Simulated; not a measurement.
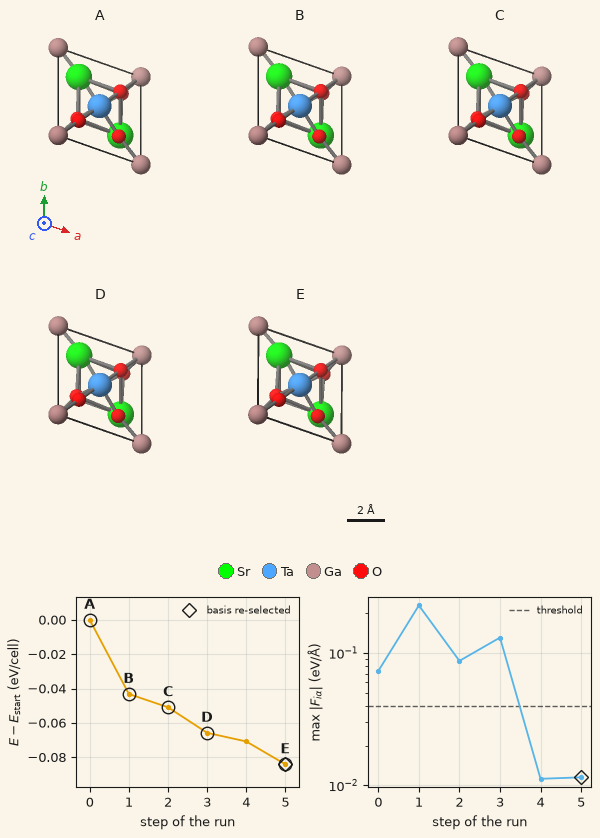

Frames of a relaxation of crystalline Sr2TaGaO6 (built on the database_87 type) (coarse preliminary run), marked on the history of the run. A ball-and-stick model of the cell of the calculation, seen along the c axis.

Case: structure reported for this formula (I4/m, No. 87).

The calculation used an electronic-structure code, DFT PBE, scalar-relativistic, plane waves, PAW.

Input
```yaml
crystal:
  lattice:
    - [-2.7877, 2.7877, 3.94745]
    - [2.7877, -2.7877, 3.94745]
    - [2.7877, 2.7877, -3.94745]
  atoms:
    - { symbol: Sr, position: [0.75, 0.25, 0.5] }
    - { symbol: Sr, position: [0.25, 0.75, 0.5] }
    - { symbol: Ta, position: [0.5, 0.5, 0.0] }
    - { symbol: Ga, position: [0.0, 0.0, 0.0] }
    - { symbol: O, position: [0.2499, 0.2499, 0.0] }
    - { symbol: O, position: [0.7501, 0.7501, 0.0] }
    - { symbol: O, position: [0.2327, 0.2671, 0.4998] }
    - { symbol: O, position: [0.2671, 0.7673, 0.0344] }
    - { symbol: O, position: [0.7673, 0.7329, 0.5002] }
    - { symbol: O, position: [0.7329, 0.2327, 0.9656] }
basis:
  ecutwfc: 420
kpoints:
  mp_grid: { grid: [4, 4, 4] }
hamiltonian:
  xc: pbe
scf:
  occupations: { method: gaussian, width: 0.1 }
  lower_state_search: "off"
output:
  forces: true
  stress: true
  eigenvalues: true
relax:
  adjacent_minimum: "off"
  f_tol: 0.04
  max_steps: 70
  cell: { stress_tol: 0.4 }
```

Command:
```bash
dft run input.yaml --threads 1 --pin off --max-ram 2560MiB --backend cpu --events-out ev --progress --plain --runs-dir out
```

> Describe the path.

The largest moves relative to the cell, 0.13 Å, are those of O7, O8, O9 and O10. O9 goes along [1 −1 0]. Sr and Ta and Ga stay in place. The volume changes by +2.7 %, with a = b = c 5.579 → 5.636 Å (+1.0 %), α 120.0° → 120.3°, β 120.0° → 120.3°, γ 89.9° → 89.5°. Near-neighbour distances that change, for instance: Sr1–O10 2.887 → 3.008 Å, Sr1–O10 (another image) 2.695 → 2.640 Å, Ga4–O5 1.973 → 2.009 Å, Ga4–O10 1.975 → 2.007 Å. Among the angles between lasting bonds that change: Ta3–O10–Ga4 172.1° → 164.9°, Sr1–O10–Sr2 94.2° → 98.6°, Sr1–O10–Sr1 176.1° → 172.4°. The space group stays I4/m (No. 87). Over 4 accepted moves (5 points after the start) the energy falls by 84.1 meV per cell of the calculation. Largest force component: 0.073 eV/Å at the start, 0.012 eV/Å at the end. Pressure: 5.27 GPa at the start and 0.18 GPa at the end. The SCF was repeated once at an unchanged geometry on a basis and grid sized afresh for the cell, which shifted the energy by 13.3 meV per cell of the calculation at most. The run took 47 s on 1 thread of Arm Neoverse V1 (shared host), peak memory 0.44 GiB. Energy changes below include the shifts from bases selected anew. From step 0 to 1: volume +2.9 %, energy −43.2 meV per cell of the calculation. From step 1 to 2: O atoms move most (0.02 Å), energy −7.7 meV per cell of the calculation. From step 2 to 3: O atoms move most (0.07 Å), energy −14.9 meV per cell of the calculation. From step 3 to 5: O atoms move most (0.03 Å), volume −0.2 %, energy −18.4 meV per cell of the calculation.

```json
{"step": "0", "E − E(0), meV/atom": "0.00", "largest force component, eV/Å": "0.0731", "pressure, GPa": "5.27", "volume, Å³/atom": "12.271", "note": ""}
{"step": "1", "E − E(0), meV/atom": "-4.32", "largest force component, eV/Å": "0.2290", "pressure, GPa": "-0.29", "volume, Å³/atom": "12.626", "note": ""}
{"step": "2", "E − E(0), meV/atom": "-5.09", "largest force component, eV/Å": "0.0872", "pressure, GPa": "-0.10", "volume, Å³/atom": "12.627", "note": ""}
{"step": "3", "E − E(0), meV/atom": "-6.58", "largest force component, eV/Å": "0.1308", "pressure, GPa": "0.02", "volume, Å³/atom": "12.624", "note": ""}
{"step": "4", "E − E(0), meV/atom": "-7.08", "largest force component, eV/Å": "0.0112", "pressure, GPa": "-0.01", "volume, Å³/atom": "12.600", "note": ""}
{"step": "5", "E − E(0), meV/atom": "-8.41", "largest force component, eV/Å": "0.0115", "pressure, GPa": "0.18", "volume, Å³/atom": "12.600", "note": "same geometry, new basis"}
```
